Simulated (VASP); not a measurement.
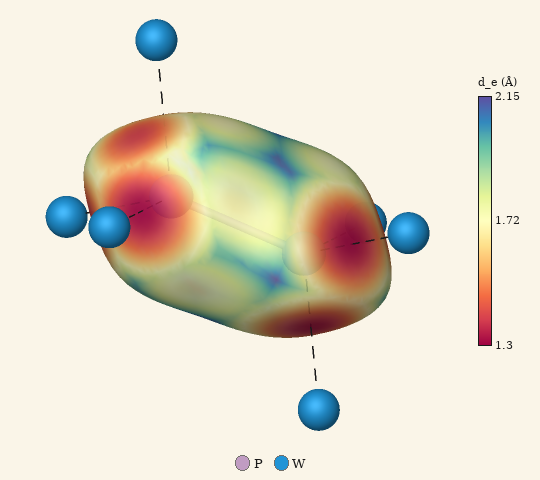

Hirshfeld surface computed for one P2 unit (covalently bonded non-metal atoms) in P2W (C2/m, No. 12), coloured by d_e. Dashed lines lead to the closest neighbours outside.

The surface is where the fragment's share of the procrystal density (the sum of the densities of spherically averaged neutral Hartree-Fock atoms) equals one half. d_i and d_e are the distances from the surface to the nearest nucleus inside and outside. From Rb on the atoms have core potentials, so only their outer electrons count.

Origin of the cell: an entry of the Crystallography Open Database, as set up for an electronic-structure calculation.

```
CELL_PARAMETERS angstrom
8.50000 0.00000 0.00000
0.00000 3.16800 0.00000
-3.66134 0.00000 6.50659
ATOMIC_POSITIONS crystal
W 0.15820 0.00000 0.70650
W 0.84180 0.00000 0.29350
P 0.90120 0.50000 0.60320
P 0.09880 0.50000 0.39680
P 0.36200 0.50000 0.97590
P 0.63800 0.50000 0.02410
W 0.65820 0.50000 0.70650
W 0.34180 0.50000 0.29350
P 0.40120 0.00000 0.60320
P 0.59880 0.00000 0.39680
P 0.86200 0.00000 0.97590
P 0.13800 0.00000 0.02410
```

### What is the shortest distance from the fragment to an atom outside it?

P–W, 2.46 Å.

### How is the surface shared among contacts (nearest atom inside ··· nearest atom outside)?

P···P 53 %, P···W 47 %. The surface faces 18 neighbours with more than 2 % of its area each: 12 P + 6 W.

### Give the size and shape of the surface.

It encloses about 23.0 Å³, has an area of about 41 Å² and a globularity of 0.95 (1 for a sphere).

Cost: the PBE single point behind this (6 atoms in its input) took 5.5 min of wall time on one MPI rank of Intel Xeon Platinum 8259CL (Skylake/Cascade Lake). Command: `mpirun -np 1 vasp_std > vasp.out`. The host was shared with other jobs.
